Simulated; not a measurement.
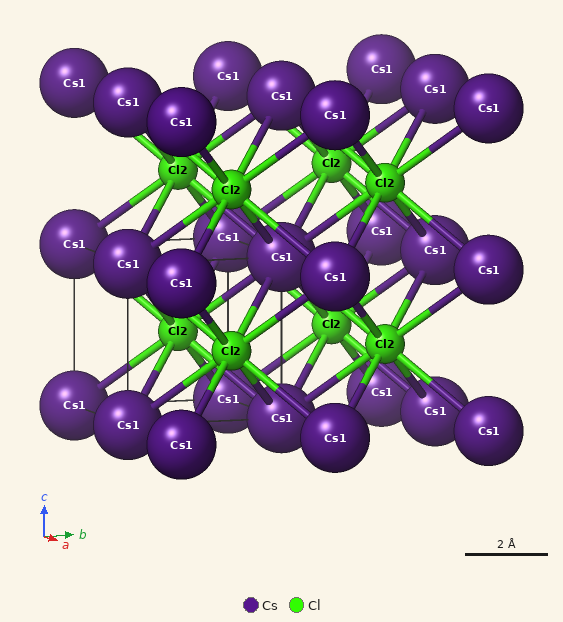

**Figure 1.** The structure (ball-and-stick view of the cell of the calculation, repeated 2 × 2 × 2, seen slightly off an axis; atoms are numbered from 1 in the order of the input).

**Phonon calculation, with input and output: CsCl (part 1 of 2)**

- system: CsCl (Pm-3m, 2 atoms in the cell)
- method: DFT, LDA, plane waves, PAW, no spin polarisation

The structure derives from an entry of the Crystallography Open Database. It belongs to a series of runs on one base structure; here: displacement of 0.06 Å, PAW files. Figures and captions count atoms from 1; the log counts them from 0 in places.

The input
```yaml
crystal:
  lattice:
    - [3.96922695669, 0.0, 0.0]
    - [0.0, 3.96922695669, 0.0]
    - [0.0, 0.0, 3.96922695669]
  atoms:
    - { symbol: Cs, position: [0.0, 0.0, 0.0] }
    - { symbol: Cl, position: [0.5, 0.5, 0.5] }
kpoints:
  mp_grid: { grid: [6, 6, 6] }
scf:
  occupations: { method: fixed }
hamiltonian:
  xc: lda
  pseudopotentials: { kind: paw }
phonons:
  qmesh: [2, 2, 2]
  qpath:
    path:
      - [0.0, 0.0, 0.0]
      - [0.0, 0.5, 0.0]
      - [0.5, 0.5, 0.0]
      - [0.0, 0.0, 0.0]
      - [0.5, 0.5, 0.5]
      - [0.0, 0.5, 0.0]
      - [0.5, 0.5, 0.5]
      - [0.5, 0.5, 0.0]
    npoints: 6
  temperatures: { t_min: 0, t_max: 1000, t_step: 100 }
  amplitude: 0.06
```

Run on 1 thread of Intel Xeon (Granite Rapids), 32 GiB of memory available, shared host.

Launch command:
```bash
dft run input.yaml --threads 1 --pin off --max-ram 3072MiB --backend cpu --events-out ev --progress --plain --runs-dir out
```

The program's output
```
Engine: dft, x86_64-unknown-linux-gnu
Pseudopotentials: kind: paw
Pseudopotential: Cs, paw, valence charge 9, recommended cutoff 420 eV (normal), Cs.paw
Pseudopotential: Cl, paw, valence charge 7, recommended cutoff 420 eV (normal), Cl.paw
Functional definition: SPW92
  exchange = slater_x
  correlation = pw_c
Crystal: 4 atoms, lattice volume = 125.068 Å³
Basis set: ecut = 420 eV, 2441 PW (Γ), FFT grids on a1, a2, a2+a3
Bands: 20, of which v1, the nominal top of the filled ones, is band 16 counted from 1 (15 counted from 0)
Symmetry: 32 space group operations
k-points: 24 of 108
Non-local potential: Cs, projectors of the file, l = 0: 3, l = 1: 2, l = 2: 2, l = 3: 2
Non-local potential: Cl, projectors of the file, l = 0: 2, l = 1: 2, l = 2: 2
PAW form: soft (Blöchl's): semilocal exchange-correlation on the pseudo side does not see the compensation charge
PAW frozen core: Cs, regenerated for the run's functional, and the local potential with it (the file was generated under x = pbe(κ = 0.804, μ = 0.2195149727645171), c = pbe(β = 0.06672455060314922))
PAW frozen core: Cl, regenerated for the run's functional, and the local potential with it (the file was generated under x = pbe(κ = 0.804, μ = 0.2195149727645171), c = pbe(β = 0.06672455060314922))
PAW one-centre angular grid: Cs, 194 points (default); XC on 64 Gauss nodes
PAW one-centre angular grid: Cl, 110 points (default); XC on 64 Gauss nodes
Initial density: handed on by an earlier stage of this run
Initial wavefunctions: those handed on with the density
Functional: x = slater, c = lda
SCF iter   1: F=—  HF=-13105.959313 eV  |F-HF|=—  |Δ(HF+E_count)|=         —  Δρ=3.03e-7  dr2=1.41e-10  ethr=3.13e-11  ⟨swp⟩=3.0  Hψ=1728  notcnv=0
preconditioner: auto → Resta (q_TF=auto, 2.174 Å⁻¹)  ε∞=3.4  [insulator: Δε(μ)=4.992 eV  Ē_g=11.381 eV  n_scr=18 (ndim 8)  ℏωp=17.6 eV  f_vac=0.000  ε∞_Penn≈3.4]
SCF iter   2: F=-13105.959313 eV  HF=-13105.959313 eV  |F-HF|=7.28e-12  |Δ(HF+E_count)|=  5.09e-11  Δρ=1.04e-7  dr2=1.78e-11  ethr=1.00e-12  ⟨swp⟩=3.7  Hψ=1452  notcnv=0
SCF 1 converged in 2 iterations: F = -13105.959313 eV  dr2 = 1.78e-11
  greatest PAW one-centre occupation: 0.928 electrons in one spin orbital (limit 2), on the Cs atom at site 2 (counted from 0), in its partial waves of l = 0
Crystal: 2 atoms, lattice volume = 62.534 Å³
Basis set: ecut = 420 eV, 1213 PW (Γ), exchange–correlation on 54×54×54 points (8 copies of the dense FFT grid, shifted against one another)
Bands: 12, of which v1, the nominal top of the filled ones, is band 8 counted from 1 (7 counted from 0)
Symmetry: 48 space group operations
k-points: 40 of 216 (irreducible under 8 space group operations, time reversal used)
Initial density: read from a saved state, or passed on in memory by an earlier SCF of this step, an earlier step, the calling program or the single point that the run made first
Initial wavefunctions: pseudopotential atomic-orbital guess
iter 1 solved again at ethr=1.45e-6 eV; its pass at ethr=3.10e-3 eV (dr2=2.32e-4 eV) is discarded
SCF iter   1: F=—  HF=-6552.979655 eV  |F-HF|=—  |Δ(HF+E_count)|=         —  Δρ=1.62e-6  dr2=1.99e-9  ethr=1.45e-6  ⟨swp⟩=2.9  Hψ=3842  notcnv=0  defer=78
eigensolver tolerance schedule: the retry pair's looser diagonalisation over-reported the residual by 116356.77 of it (diagonalisation noise at an unbounded share of the residual, at the tolerance the schedule requests for it); recorded, not acted on — ethr = c·dr2/N_el stays at c = 1.0e-1
preconditioner: auto → none  [insulator: Δε(μ)=4.992 eV  Ē_g=12.200 eV  n_scr=6 (ndim 8)  ℏωp=17.6 eV  f_vac=0.000  ε∞_Penn≈3.1]
SCF iter   2: F=—  HF=-6552.979657 eV  |F-HF|=—  |Δ(HF+E_count)|=   1.66e-6  Δρ=1.55e-6  dr2=2.26e-9  ethr=1.25e-11  ⟨swp⟩=3.5  Hψ=1166  notcnv=0  defer=62
SCF iter   3: F=—  HF=-6552.979657 eV  |F-HF|=—  |Δ(HF+E_count)|=  6.77e-10  Δρ=7.57e-7  dr2=4.43e-10  ethr=1.25e-11  ⟨swp⟩=2.3  Hψ=621  notcnv=0  defer=62
SCF iter   4: F=—  HF=-6552.979657 eV  |F-HF|=—  |Δ(HF+E_count)|=  1.08e-10  Δρ=4.86e-7  dr2=1.70e-10  ethr=2.77e-12  ⟨swp⟩=1.1  Hψ=504  notcnv=0  defer=62
SCF iter   5: F=—  HF=-6552.979657 eV  |F-HF|=—  |Δ(HF+E_count)|=  2.55e-11  Δρ=3.80e-7  dr2=1.04e-10  ethr=1.00e-12  ⟨swp⟩=4.8  Hψ=1792  notcnv=0
SCF iter   6: F=-6552.979657 eV  HF=-6552.979657 eV  |F-HF|=9.09e-12  |Δ(HF+E_count)|=  2.55e-11  Δρ=1.09e-7  dr2=8.46e-12  ethr=1.00e-12  ⟨swp⟩=2.2  Hψ=959  notcnv=0
SCF 2 converged in 6 iterations: F = -6552.979657 eV  dr2 = 8.46e-12
  greatest PAW one-centre occupation: 0.928 electrons in one spin orbital (limit 2), on the Cs atom at site 0 (counted from 0), in its partial waves of l = 0
DFPT response loops at Γ: preconditioner auto → none (the input reference at scf.mixing.eps_inf says where Resta's filter doesn't serve); β = 0.50; Broyden in place of MSR1
Symmetry: 2 space group operations
k-points: 40 of 108 (time reversal used)
iter 1 solved again at ethr=2.10e-5 eV; its pass at ethr=3.10e-3 eV (dr2=6.73e-3 eV) is discarded
SCF iter   1: F=—  HF=-13105.958760 eV  |F-HF|=—  |Δ(HF+E_count)|=         —  Δρ=1.35e-3  dr2=7.07e-3  ethr=2.10e-5  ⟨swp⟩=2.2  Hψ=5189  notcnv=0  defer=76
preconditioner: auto → Resta (q_TF=auto, 2.174 Å⁻¹)  ε∞=3.4  [insulator: Δε(μ)=4.993 eV  Ē_g=11.381 eV  n_scr=18 (ndim 8)  ℏωp=17.6 eV  f_vac=0.000  ε∞_Penn≈3.4]
SCF iter   2: F=—  HF=-13105.956734 eV  |F-HF|=—  |Δ(HF+E_count)|=   2.03e-3  Δρ=5.06e-4  dr2=1.03e-3  ethr=2.10e-5  ⟨swp⟩=2.2  Hψ=1239  notcnv=0  defer=75
SCF iter   3: F=—  HF=-13105.956382 eV  |F-HF|=—  |Δ(HF+E_count)|=   3.52e-4  Δρ=1.12e-4  dr2=2.70e-5  ethr=3.22e-6  ⟨swp⟩=2.0  Hψ=1353  notcnv=0  defer=77
SCF iter   4: F=—  HF=-13105.956374 eV  |F-HF|=—  |Δ(HF+E_count)|=   8.24e-6  Δρ=2.22e-5  dr2=6.85e-7  ethr=8.44e-8  ⟨swp⟩=2.6  Hψ=1333  notcnv=0  defer=17
SCF iter   5: F=—  HF=-13105.956372 eV  |F-HF|=—  |Δ(HF+E_count)|=   1.57e-6  Δρ=3.18e-6  dr2=1.02e-8  ethr=2.14e-9  ⟨swp⟩=2.3  Hψ=1405  notcnv=0  defer=3
SCF iter   6: F=—  HF=-13105.956372 eV  |F-HF|=—  |Δ(HF+E_count)|=   3.01e-9  Δρ=6.46e-7  dr2=4.88e-10  ethr=3.18e-11  ⟨swp⟩=2.3  Hψ=1401  notcnv=0  defer=3
SCF iter   7: F=-13105.956372 eV  HF=-13105.956372 eV  |F-HF|=1.82e-12  |Δ(HF+E_count)|=  1.53e-10  Δρ=1.25e-7  dr2=2.21e-11  ethr=1.00e-12  ⟨swp⟩=4.7  Hψ=3004  notcnv=0
SCF 3 converged in 7 iterations: F = -13105.956372 eV  dr2 = 2.21e-11
iter 1 solved again at ethr=9.20e-6 eV; its pass at ethr=3.10e-3 eV (dr2=2.95e-3 eV) is discarded
SCF iter   1: F=—  HF=-13105.957256 eV  |F-HF|=—  |Δ(HF+E_count)|=         —  Δρ=1.47e-3  dr2=2.68e-3  ethr=9.20e-6  ⟨swp⟩=2.2  Hψ=4237  notcnv=0  defer=77
preconditioner: auto → Resta (q_TF=auto, 2.174 Å⁻¹)  ε∞=3.4  [insulator: Δε(μ)=4.991 eV  Ē_g=11.379 eV  n_scr=18 (ndim 8)  ℏωp=17.6 eV  f_vac=0.000  ε∞_Penn≈3.4]
SCF iter   2: F=—  HF=-13105.956599 eV  |F-HF|=—  |Δ(HF+E_count)|=   6.57e-4  Δρ=6.72e-4  dr2=3.36e-4  ethr=8.37e-6  ⟨swp⟩=2.0  Hψ=1079  notcnv=0  defer=80
SCF iter   3: F=—  HF=-13105.956555 eV  |F-HF|=—  |Δ(HF+E_count)|=   4.38e-5  Δρ=1.49e-4  dr2=9.90e-6  ethr=1.05e-6  ⟨swp⟩=2.4  Hψ=1189  notcnv=0  defer=56
SCF iter   4: F=—  HF=-13105.956560 eV  |F-HF|=—  |Δ(HF+E_count)|=   5.41e-6  Δρ=1.47e-5  dr2=3.06e-7  ethr=3.09e-8  ⟨swp⟩=2.8  Hψ=1390  notcnv=0  defer=8
SCF iter   5: F=—  HF=-13105.956558 eV  |F-HF|=—  |Δ(HF+E_count)|=   2.65e-6  Δρ=3.81e-6  dr2=2.76e-8  ethr=9.58e-10  ⟨swp⟩=2.2  Hψ=1385  notcnv=0  defer=3
SCF iter   6: F=—  HF=-13105.956558 eV  |F-HF|=—  |Δ(HF+E_count)|=  3.09e-11  Δρ=9.78e-7  dr2=1.78e-9  ethr=8.61e-11  ⟨swp⟩=2.0  Hψ=1307  notcnv=0  defer=3
SCF iter   7: F=-13105.956558 eV  HF=-13105.956558 eV  |F-HF|=0.00e0  |Δ(HF+E_count)|=  4.75e-10  Δρ=1.85e-7  dr2=5.56e-11  ethr=1.00e-12  ⟨swp⟩=3.5  Hψ=3631  notcnv=0
SCF 4 converged in 7 iterations: F = -13105.956558 eV  dr2 = 5.56e-11
Basis set: ecut = 420 eV, 2435 PW (Γ)
k-points: 20 of 108
SCF iter   1: F=—  HF=-13105.959314 eV  |F-HF|=—  |Δ(HF+E_count)|=         —  Δρ=3.65e-7  dr2=2.10e-10  ethr=3.13e-11  ⟨swp⟩=3.0  Hψ=1440  notcnv=0
preconditioner: auto → none  [insulator: Δε(μ)=4.992 eV  Ē_g=11.358 eV  n_scr=16 (ndim 8)  ℏωp=17.6 eV  f_vac=0.000  ε∞_Penn≈3.4]
SCF iter   2: F=-13105.959314 eV  HF=-13105.959314 eV  |F-HF|=3.64e-12  |Δ(HF+E_count)|=  8.73e-11  Δρ=7.16e-8  dr2=8.60e-12  ethr=1.00e-12  ⟨swp⟩=4.0  Hψ=1377  notcnv=0
SCF 5 converged in 2 iterations: F = -13105.959314 eV  dr2 = 8.60e-12
k-points: 34 of 108 (time reversal used)
iter 1 solved again at ethr=1.31e-5 eV; its pass at ethr=3.10e-3 eV (dr2=4.20e-3 eV) is discarded
SCF iter   1: F=—  HF=-13105.957924 eV  |F-HF|=—  |Δ(HF+E_count)|=         —  Δρ=1.19e-3  dr2=4.42e-3  ethr=1.31e-5  ⟨swp⟩=2.2  Hψ=4567  notcnv=0  defer=68
preconditioner: auto → none  [insulator: Δε(μ)=4.980 eV  Ē_g=11.358 eV  n_scr=16 (ndim 8)  ℏωp=17.6 eV  f_vac=0.000  ε∞_Penn≈3.4]
SCF iter   2: F=—  HF=-13105.956501 eV  |F-HF|=—  |Δ(HF+E_count)|=   1.42e-3  Δρ=3.77e-4  dr2=4.33e-4  ethr=1.31e-5  ⟨swp⟩=3.1  Hψ=1224  notcnv=0  defer=68
SCF iter   3: F=—  HF=-13105.956361 eV  |F-HF|=—  |Δ(HF+E_count)|=   1.40e-4  Δρ=1.75e-4  dr2=3.06e-5  ethr=1.35e-6  ⟨swp⟩=2.0  Hψ=1153  notcnv=0  defer=68
SCF iter   4: F=—  HF=-13105.956352 eV  |F-HF|=—  |Δ(HF+E_count)|=   9.43e-6  Δρ=6.21e-5  dr2=2.88e-6  ethr=9.55e-8  ⟨swp⟩=2.3  Hψ=1071  notcnv=0  defer=28
SCF iter   5: F=—  HF=-13105.956351 eV  |F-HF|=—  |Δ(HF+E_count)|=   5.13e-7  Δρ=9.75e-6  dr2=9.33e-8  ethr=9.00e-9  ⟨swp⟩=2.4  Hψ=1215  notcnv=0  defer=2
SCF iter   6: F=—  HF=-13105.956351 eV  |F-HF|=—  |Δ(HF+E_count)|=   3.38e-9  Δρ=2.28e-6  dr2=6.35e-9  ethr=2.91e-10  ⟨swp⟩=2.4  Hψ=1160  notcnv=0  defer=2
SCF iter   7: F=—  HF=-13105.956351 eV  |F-HF|=—  |Δ(HF+E_count)|=   2.08e-9  Δρ=9.07e-7  dr2=2.80e-9  ethr=1.98e-11  ⟨swp⟩=2.1  Hψ=1162  notcnv=0  defer=2
SCF iter   8: F=-13105.956351 eV  HF=-13105.956351 eV  |F-HF|=1.64e-11  |Δ(HF+E_count)|=  5.86e-10  Δρ=1.66e-7  dr2=3.65e-11  ethr=1.00e-12  ⟨swp⟩=4.0  Hψ=3001  notcnv=0
SCF 6 converged in 8 iterations: F = -13105.956351 eV  dr2 = 3.65e-11
iter 1 solved again at ethr=8.54e-6 eV; its pass at ethr=3.10e-3 eV (dr2=2.73e-3 eV) is discarded
SCF iter   1: F=—  HF=-13105.956907 eV  |F-HF|=—  |Δ(HF+E_count)|=         —  Δρ=1.45e-3  dr2=2.42e-3  ethr=8.54e-6  ⟨swp⟩=2.1  Hψ=3623  notcnv=0  defer=64
preconditioner: auto → none  [insulator: Δε(μ)=4.990 eV  Ē_g=11.355 eV  n_scr=16 (ndim 8)  ℏωp=17.6 eV  f_vac=0.000  ε∞_Penn≈3.4]
SCF iter   2: F=—  HF=-13105.956317 eV  |F-HF|=—  |Δ(HF+E_count)|=   5.90e-4  Δρ=5.89e-4  dr2=3.10e-4  ethr=7.56e-6  ⟨swp⟩=2.2  Hψ=997  notcnv=0  defer=68
SCF iter   3: F=—  HF=-13105.956274 eV  |F-HF|=—  |Δ(HF+E_count)|=   4.32e-5  Δρ=3.29e-4  dr2=5.49e-5  ethr=9.69e-7  ⟨swp⟩=2.0  Hψ=911  notcnv=0  defer=55
SCF iter   4: F=—  HF=-13105.956275 eV  |F-HF|=—  |Δ(HF+E_count)|=   6.90e-7  Δρ=1.39e-4  dr2=1.09e-5  ethr=1.72e-7  ⟨swp⟩=2.0  Hψ=918  notcnv=0  defer=9
SCF iter   5: F=—  HF=-13105.956271 eV  |F-HF|=—  |Δ(HF+E_count)|=   3.71e-6  Δρ=2.63e-5  dr2=3.90e-7  ethr=3.41e-8  ⟨swp⟩=2.2  Hψ=1021  notcnv=0  defer=3
SCF iter   6: F=—  HF=-13105.956269 eV  |F-HF|=—  |Δ(HF+E_count)|=   1.61e-6  Δρ=3.14e-6  dr2=8.22e-9  ethr=1.22e-9  ⟨swp⟩=2.1  Hψ=1168  notcnv=0  defer=1
SCF iter   7: F=—  HF=-13105.956269 eV  |F-HF|=—  |Δ(HF+E_count)|=   1.26e-9  Δρ=8.43e-7  dr2=1.68e-9  ethr=2.57e-11  ⟨swp⟩=2.3  Hψ=1186  notcnv=0  defer=1
SCF iter   8: F=-13105.956269 eV  HF=-13105.956269 eV  |F-HF|=2.91e-11  |Δ(HF+E_count)|=  3.95e-10  Δρ=1.82e-7  dr2=4.45e-11  ethr=1.00e-12  ⟨swp⟩=3.4  Hψ=2998  notcnv=0
SCF 7 converged in 8 iterations: F = -13105.956269 eV  dr2 = 4.45e-11
Basis set: ecut = 420 eV, 2421 PW (Γ), FFT grids on a1, a2, 2a1−a2+a3
Symmetry: 96 space group operations
k-points: 10 of 108
```

Timing: the LDA phonon run behind this took 26 s on one thread of Intel Xeon 6975P-C (Granite Rapids). The machine was shared with other jobs. The program was a development build.
